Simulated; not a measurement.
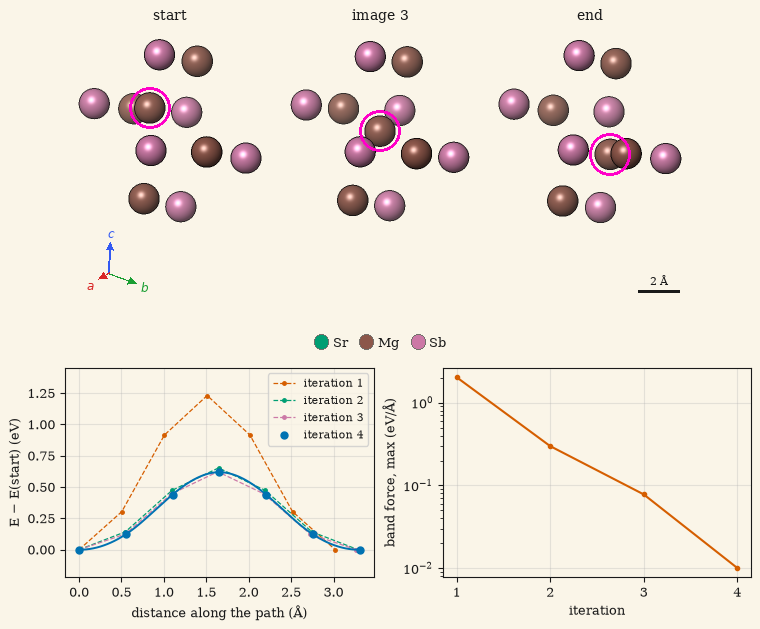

A search for the minimum-energy path of a defect cell of composition Sr$_{4}$Mg$_{7}$Sb$_{8}$ (cell charge −2) with a Mg vacancy (19 atoms in the cell) by the nudged elastic band. Images are numbered from 0 (start) to 6 (end). The plot follows the band through its iterations. Style: spheres-only. Shown: the atoms within 4.5 Å of the middle of the path, slightly off an axis. The moving atom is ringed, with any periodic copies.

Level of theory: DFT PBE, scalar-relativistic, plane waves, PAW.

Input
```yaml
crystal:
  lattice:
    - [-2.3733958886, 4.1108422656, -7.8786605266]
    - [-2.3733958886, 4.1108422656, 7.8786605266]
    - [9.4935835546, 0.0, 0.0]
  atoms:
    - { symbol: Sr, position: [0.0013312331, -0.0065424394, 0.0031279118] }
    - { symbol: Sr, position: [0.5096703512, 0.5017966787, 0.0031279118] }
    - { symbol: Sr, position: [-0.0006669339, -0.0047573709, 0.4945756951] }
    - { symbol: Sr, position: [0.5055726392, 0.4940676277, 0.4996402669] }
    - { symbol: Mg, position: [0.5200173779, 0.1591048286, 0.1791222065] }
    - { symbol: Mg, position: [0.0044877642, 0.6382158553, 0.6607716609] }
    - { symbol: Mg, position: [0.5225558055, 0.1562838967, 0.6607716609] }
    - { symbol: Mg, position: [0.9870567733, 0.3684028942, 0.3250109386] }
    - { symbol: Mg, position: [0.4566080444, 0.8379541654, 0.3250109386] }
    - { symbol: Mg, position: [0.9852575443, 0.3658432426, 0.851100787] }
    - { symbol: Mg, position: [0.4799819243, 0.851495122, 0.8314770463] }
    - { symbol: Sb, position: [0.2178081082, 0.4475326736, 0.1653407818] }
    - { symbol: Sb, position: [0.7024468988, 0.9667932539, 0.1692401527] }
    - { symbol: Sb, position: [0.2007911126, 0.4596713082, 0.6655980782] }
    - { symbol: Sb, position: [0.70592677, 0.9648069656, 0.6655980782] }
    - { symbol: Sb, position: [0.7997981509, 0.5433076169, 0.3314814468] }
    - { symbol: Sb, position: [0.2881738298, 0.0316832958, 0.3314814468] }
    - { symbol: Sb, position: [0.7973663863, 0.5414154002, 0.8387817865] }
    - { symbol: Sb, position: [0.2962417453, 0.0358327927, 0.832074538] }
total_charge: -2
basis:
  ecutwfc: 420
kpoints:
  mp_grid: { grid: [4, 4, 4] }
hamiltonian:
  xc: pbe
scf:
  occupations: { method: gaussian, width: 0.05 }
output:
  forces: true
neb:
  images: 5
  f_tol: 0.05
  max_iterations: 60
  order_check: false
  final_atoms:
    - { symbol: Sr, position: [0.0006669442, 0.0047573822, 0.0054243264] }
    - { symbol: Sr, position: [0.4944273645, 0.5059323548, 0.0003597193] }
    - { symbol: Sr, position: [-0.0013311876, 0.00654247, 0.4968720955] }
    - { symbol: Sr, position: [0.4903296255, 0.4982032831, 0.4968720955] }
    - { symbol: Mg, position: [0.5433919675, 0.1620458489, 0.174989051] }
    - { symbol: Mg, position: [0.0147424453, 0.6341567627, 0.648899208] }
    - { symbol: Mg, position: [0.520018104, 0.1485048568, 0.6685229607] }
    - { symbol: Mg, position: [1.0129432022, 0.6315970835, 0.174989051] }
    - { symbol: Mg, position: [0.4799826061, 0.8408951631, 0.3208777692] }
    - { symbol: Mg, position: [0.9955122454, 0.3617841452, 0.839228354] }
    - { symbol: Mg, position: [0.4774442088, 0.8437161086, 0.839228354] }
    - { symbol: Sb, position: [0.2002018477, 0.4566923888, 0.1685185472] }
    - { symbol: Sb, position: [0.7118261584, 0.9683166995, 0.1685185472] }
    - { symbol: Sb, position: [0.2026336067, 0.458584619, 0.6612182257] }
    - { symbol: Sb, position: [0.7037582623, 0.964167196, 0.6679254583] }
    - { symbol: Sb, position: [0.7821918708, 0.5524673435, 0.3346592142] }
    - { symbol: Sb, position: [0.2975531026, 0.0332067457, 0.3307598483] }
    - { symbol: Sb, position: [0.7992088721, 0.5403286924, 0.8344019205] }
    - { symbol: Sb, position: [0.2940732282, 0.0351930484, 0.8344019205] }
  climbing: immediate
```

Command:
```bash
dft run input.yaml --threads 4 --pin off --max-ram 9216MiB --backend cpu --events-out ev --progress --plain --runs-dir out
```

Judge this run.

Answer. The run is converged, with reservations. The band converged in 4 iterations. The largest component of the band force went from 2 to 0.01 eV/Å. The climbing image converged on the top of the path. Its curvatures weren't checked. The first iteration put the highest image at 1.23 eV. The barrier is about 0.62 eV in both directions, with image 3 at the top; the ends have the same energy.

Limits of the set-up: the cell is charged, on a uniform background, and energies carry no finite-size correction.

Run time: the PBE path search behind this (19 atoms in its input) needed 14 min of wall time on 4 threads (processor not recorded). The program was a development build.
